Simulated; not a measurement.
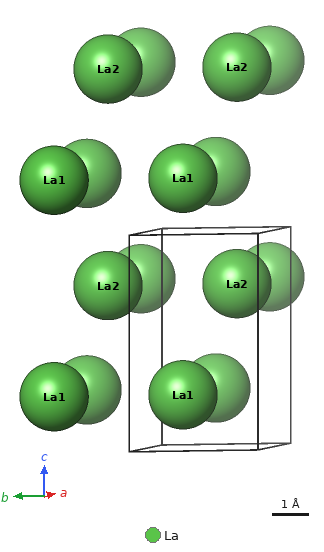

This is a crystal of La (set up in P6_3/mmc). Style: spheres-only. Shown: the cell of the calculation, repeated 2 × 2 × 2 with one cell outlined, from a free direction.

Computed with an electronic-structure code, DFT, LDA, PAW with the program's default frozen-core files, scalar-relativistic. Set-up: plane-wave cutoff 420 eV; k-point mesh 11 × 11 × 6; occupations fermi dirac; smearing width 0.05 eV; no spin polarisation.

The variant: The cell is strained by −2.0 % along c and none across it (volume −2.0 %), the atoms keeping their fractional coordinates. No relaxation follows.

Predict the response.

Near-neighbour distances before and after: La–La 3.728 → 3.679 Å. The space group stays P6_3/mmc (No. 194). It lowers the energy by 13.0 meV per atom. Pressure: −3.0 GPa before, −2.6 GPa after. The principal stresses (compression positive) are −2.3 GPa along c and −2.7 GPa across it. All forces vanish by symmetry.

Drawn alike, the variant:

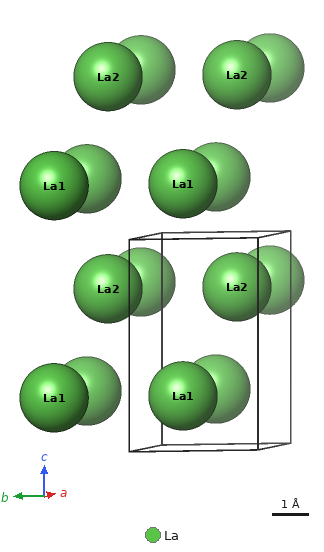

Timing: of two timed runs behind this (inputs of 2 atoms), the shorter needed 3.3 s of wall time and the longer 11 s, on one thread of Intel Xeon 6975P-C (Granite Rapids). The hosts were shared, so the times are rough. The program was a development build.
